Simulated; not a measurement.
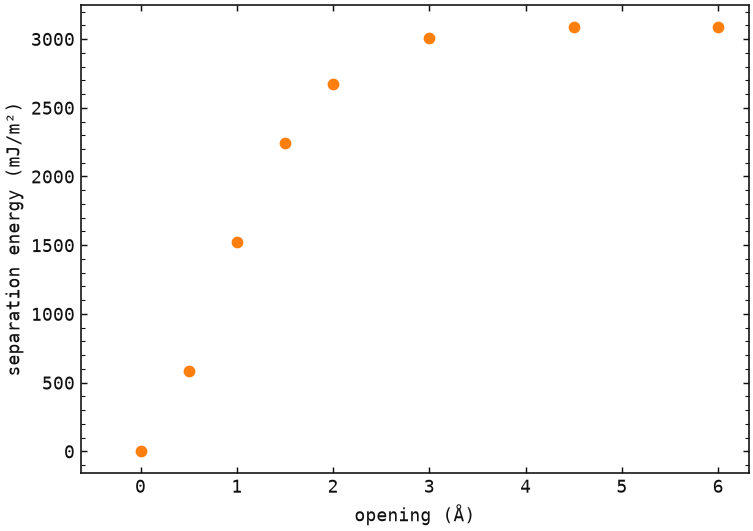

Plotted: separation energy against opening for Cu, space group I4/mmm (No. 139).

Structure:
```
CELL_PARAMETERS angstrom
0.00000 0.00000 -2.75911
-2.95106 0.00000 0.00000
0.00000 11.80424 0.00000
ATOMIC_POSITIONS crystal
Cu 0.50000 0.50000 0.06250
Cu 0.00000 0.00000 0.93750
Cu 0.50000 0.50000 0.31250
Cu 0.00000 0.00000 0.18750
Cu 0.50000 0.50000 0.56250
Cu 0.00000 0.00000 0.43750
Cu 0.50000 0.50000 0.81250
Cu 0.00000 0.00000 0.68750
```

Computed with an electronic-structure code: rigid opening of a crystal across a plane by lengthening cell vector c along the normal, one cut a cell, unrelaxed, by plane-wave density functional theory with PAW datasets, free energies less that of the undisturbed cell; scalar-relativistic. Level: PBE, no spin polarisation.

- wave cutoff: 420 eV
- k mesh: 21×20×5
- occupations: Gaussian
- smearing width: 0.15 eV
- k shift: (0, 0, 0) (mesh steps)
- start: relaxed
- height of the cut: 0 (fraction of cell vector c)

The points at opening −0.30 Å and 0.25 Å are left out of the plot. What values does the calculation give there?

```tsv
opening (Å)	separation energy (mJ/m²)
-0.30	413.8
0.25	182.1
```

Time and hardware: 10 of the runs behind this (PBE single point; inputs of 8 atoms) took 19 to 49 s of wall time each (median 28 s), on 2 threads of AMD EPYC 9R45 (Zen 5). Launch command: `dft run input.yaml --threads 2 --pin off --max-ram 5120MiB --backend cpu --events-out ev --progress --plain --runs-dir out`. The hosts were shared with other jobs. The program was a development build.
